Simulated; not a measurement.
Here is a crystal structure:

```
Ho
1.0
     4.92107    0.00000    0.00000
     0.00000    4.92107    0.00000
     0.00000    0.00000    4.92107
Ho
4
Direct
  0.00000 0.00000 0.00000
  0.00000 0.50000 0.50000
  0.50000 0.00000 0.50000
  0.50000 0.50000 0.00000
```

What crystal do these data define?

The element is holmium. The structure has Fm-3m (No. 225) symmetry and a face-centred cubic lattice. It adopts the structure known as face-centred cubic (Cu type). The cell holds four atoms. Each Ho is bonded to twelve Ho in a cuboctahedral arrangement at 3.48 Å. The bonds build a three-dimensional framework.

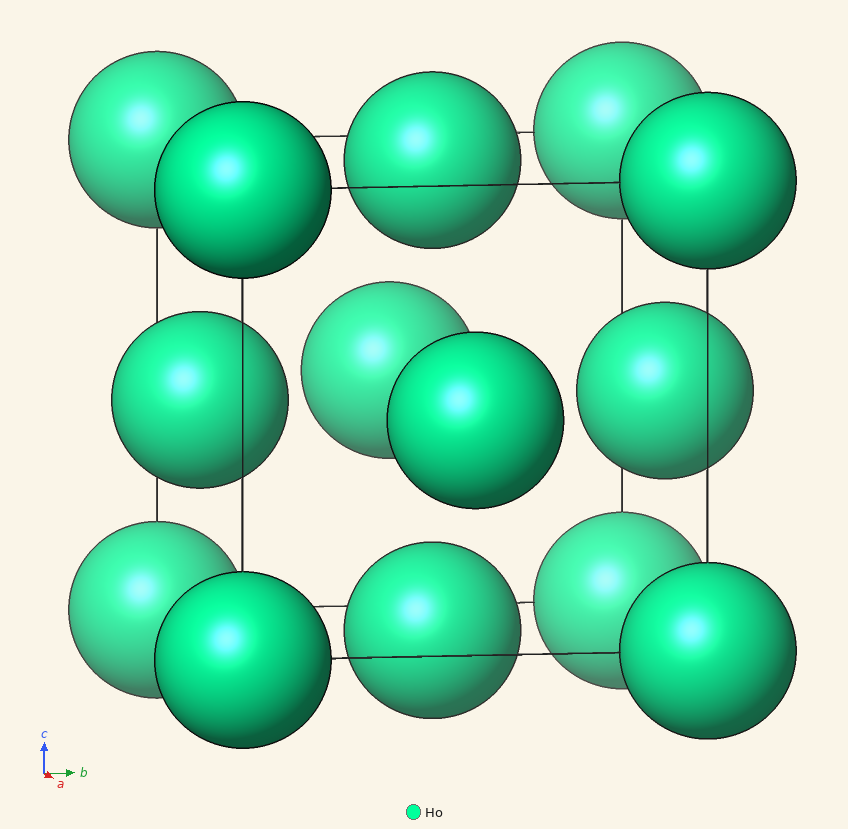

This spheres-only model is shown slightly off an axis. The wireframe shows the conventional unit cell. Colours: holmium green.

Starting structure: a structure listed in the Materials Project. The cell was then strained or its atoms displaced on purpose. The program was used for an electronic-structure calculation on it.

Cost: the run behind this took 37 s of wall time on one thread (processor not recorded). The program was a development build.
